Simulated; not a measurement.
**GeTe: density, localisation and related maps**

```
CELL_PARAMETERS angstrom
5.14558 0.00000 0.00000
-2.57279 4.45620 0.00000
0.00000 0.00000 8.84778
ATOMIC_POSITIONS crystal
Ge 0.00000 0.00000 0.15745
Ge 0.66667 0.33333 0.49078
Ge 0.33333 0.66667 0.82412
Te 0.66667 0.33333 0.17588
Te 0.33333 0.66667 0.50922
Te 0.00000 0.00000 0.84255
```

Space group R3m; a structure from a database of computed crystals, not necessarily the ambient phase.

These are results of DFT, r2SCAN, PAW with the program's default frozen-core files, scalar-relativistic, not measurements.

The density is the valence pseudo-density of a PAW calculation; it isn't the true density close to the nuclei.

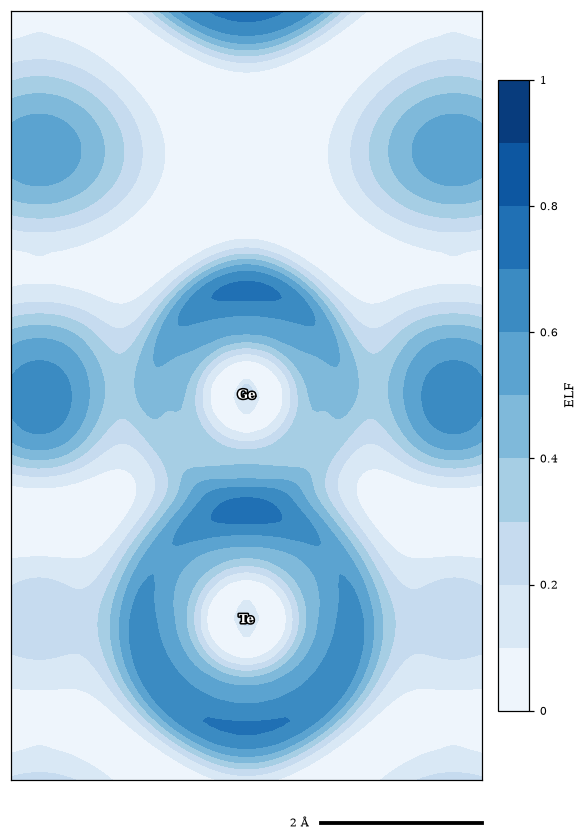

Figure 1. ELF on the (010) plane of the conventional cell.

What does the map show?

The section cuts through Ge and Te sites. Ge–Te (2.79 Å): the ELF peaks at about 0.75 between the atoms.

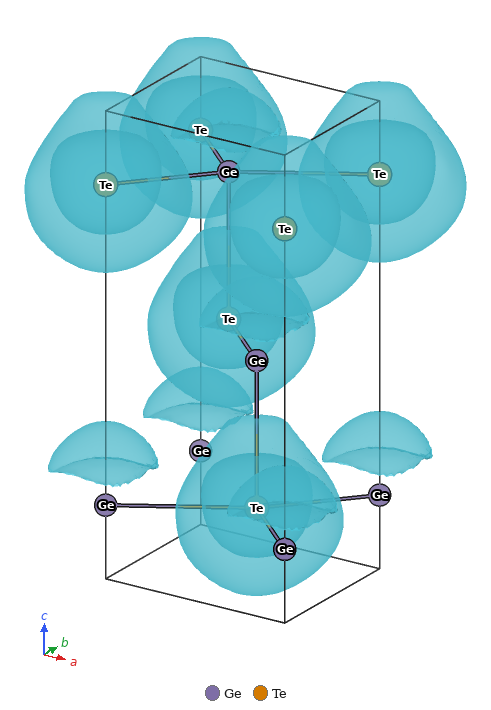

Figure 2. Isosurface of the ELF at 0.55 (cyan), seen slightly off an axis. Only the valence region is drawn (cores and ρ < 0.01 e/Å³ removed). Sticks mark near contacts.

Describe the localisation domains.

At this value the surface marks out three regions on Te in which the atom's valence shell and bonds are merged and three lobes on Ge, pointing away from the bonds (lone pairs), counted in one cell of 6 atoms. Regions shared between cells count once. Along the contacts the grid gives the following. Ge–Te (2.98 Å): the ELF peaks at about 0.65 in the valence shell of Te, 1.3 Å from its nucleus, and is about 0.55 at the midpoint.

Metal or insulator at this level of theory?

It is gapped, with a Kohn–Sham gap of 1.1 eV on the k-point mesh, an upper bound to the gap of this method.

Cost: the run behind this (2 atoms in its input) took 9.8 s of wall time on one thread of Intel Xeon 6975P-C (Granite Rapids), with a peak memory of 0.6 GiB. Launch command: `dft run input.yaml --threads 1 --pin off --max-ram 2048MiB --backend cpu --events-out ev --progress --plain --runs-dir out`. The host was shared, and the program was a development build.
